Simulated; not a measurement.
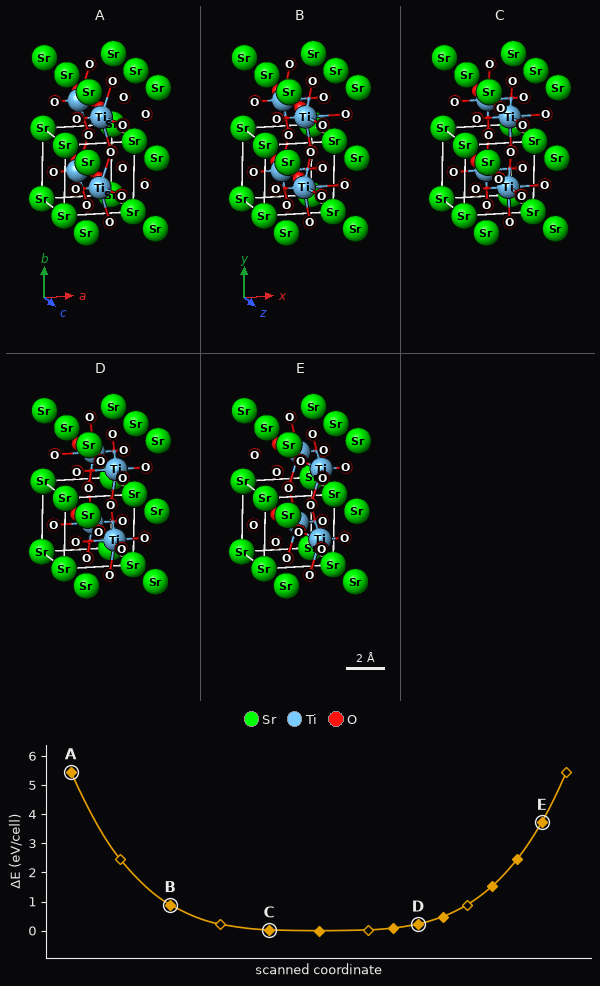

A scan of a crystal of SrTiO3 (Pm-3m) along one coordinate. Hollow markers are points alike by symmetry, not computed again. The picture is a ball-and-stick view of the cell of the calculation, repeated 1 × 2 × 2 with one cell outlined, seen along the c axis, with a slight tilt.

Theory: DFT PBEsol, scalar-relativistic, plane waves, PAW. (plane-wave cutoff 420 eV; k-point mesh 8 × 8 × 8; occupations gaussian; smearing width 0.05 eV; no spin polarisation). Energies (free energies at the smearing named) are counted from the relaxed crystal.

Which coordinate changes from frame to frame?

The Ti atom (one in each cell of 5 atoms) is moved along Cartesian [1 0 0], all else fixed. In the frames the displacement is −0.60 Å (A), −0.36 Å (B), −0.12 Å (C), 0.24 Å (D), 0.54 Å (E). The lowest computed point lies at the displacement 0.00 Å (0.00 eV/cell). The well is symmetric. At the highest point the shortest interatomic distance is 1.35 Å, against 1.95 Å in the reference. The distortion takes the space group from Pm-3m to P4mm.

Run times: 10 of the runs behind this (PBEsol single point; inputs of 5 atoms) took 4.3 to 20 s of wall time each (median 11 s), on one thread of Arm Neoverse V1. The hosts were shared, so the times are rough. The program was a development build.
